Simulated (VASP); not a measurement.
System: zincblende AlAs, space group F-43m (No. 216), 2 atoms in the primitive cell.

```
Al As
1.0
     0.00000    2.84088    2.84088
     2.84088    0.00000    2.84088
     2.84088    2.84088    0.00000
Al As
1 1
Direct
  0.00000 0.00000 0.00000
  0.25000 0.25000 0.25000
```

Method: PBEsol, VASP PAW PBE potentials, release 64 (Al, As), no spin polarisation, no spin-orbit coupling, 8×8×8 k mesh, 520 eV cutoff, Gaussian smearing of 0.03 eV (VASP).

What does the calculation give for the electronic structure?

There is a gap; over the k points computed it is 1.34 eV (indirect; the smallest direct gap on the k mesh is 1.89 eV). Within the window shown, the tallest peak of the filled states lies 1.7 eV under the valence-band top, at about 1.7 states per eV and cell.

The PAW data sets were made with another functional. Spin-orbit coupling is left out, which matters for As. LDA, GGA and most meta-GGA functionals understate gaps. The cell was relaxed beforehand with PBEsol.

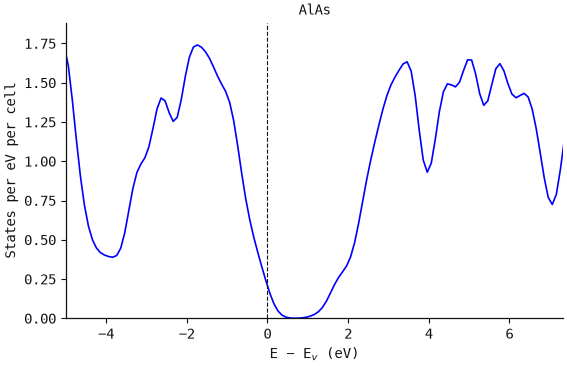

Density of states. Energies are counted from the top of the valence band. The DOS curve is built from the levels of the k mesh with Gaussians 0.55 eV wide, which also blur the band edges; ripples of that width can come from the mesh.

Run time: the PBEsol band structure behind this (2 atoms in its input) took 1.9 min (wall time) on one MPI rank of AMD EPYC 7R43 (Zen 3). The command was `mpirun -np 1 vasp_std > vasp.out`. The host was shared with other jobs, which can slow a run.
